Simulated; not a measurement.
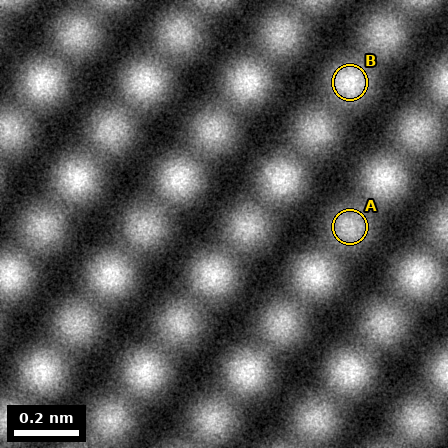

iDPC-like image of MnS (Fm-3m, No. 225) along [110]. Simulated as the projected potential of neutral atoms (B = 0.8 Å²) blurred by a 0.84 Å probe, the thin-sample limit of integrated differential phase contrast. The display is stretched by a gamma of 0.8; percentages refer to the linear signal. Shot noise was added. Structure: the geometry given to an electronic-structure calculation, possibly off equilibrium.

```
Mn S
1.0
     5.22360    0.00000    0.00000
     0.00000    5.22360    0.00000
     0.00000    0.00000    5.22360
Mn S
4 4
Direct
  0.00000 0.00000 0.00000
  0.00000 0.50000 0.50000
  0.50000 0.00000 0.50000
  0.50000 0.50000 0.00000
  0.50000 0.00000 0.00000
  0.50000 0.50000 0.50000
  0.00000 0.00000 0.50000
  0.00000 0.50000 0.00000
```

Which atoms make up the marked columns?

Answer. A: S (1 S per 3.69 Å along the beam; about 75 % of the brightest peak). B: Mn (1 Mn per 3.69 Å along the beam; the brightest kind). Brightness is counted from the darkest point of the image.

The calculation behind this (2 atoms in its input) took 0.9 s of wall time on 2 threads (processor not recorded). The program was a development build.
